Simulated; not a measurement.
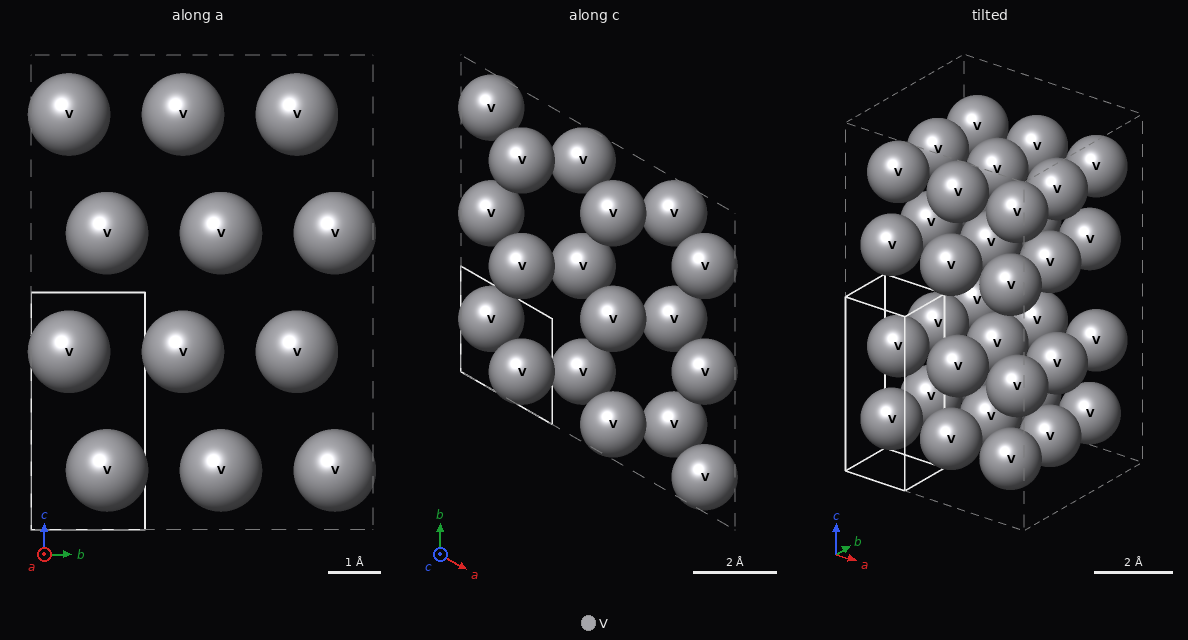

This spheres-only model is shown along the a axis, along the c axis and slightly off an axis. A block of 3×3×2 cells is shown, with one conventional unit cell in solid outline. Cell: a = 2.574 Å, b = 2.574 Å, c = 4.643 Å, α = 90.00°, β = 90.00°, γ = 120.00°.

Give a description of the structure.

- The element is vanadium.
- It belongs to space group P6_3/mmc (No. 194) and has a primitive hexagonal lattice.
- Among the common structure types it is hexagonal close-packed (Mg type).
- The cell holds two atoms.
- V sits among twelve V in a distorted anticuboctahedral arrangement at about 2.6 to 2.8 Å.

It derives from a structure as deposited in the Crystallography Open Database, with elements exchanged, so it need not be a known form of the compound. A relaxation with DFT PBEsol, scalar-relativistic, plane waves, PAW gave the geometry drawn.

Time and hardware: the PBEsol cell relaxation behind this (2 atoms in its input) took 6.8 s (wall time) on one thread of AMD EPYC 9R45 (Zen 5), with a peak memory of 0.47 GiB. The host was shared, so the time is rough. The program was a development build.
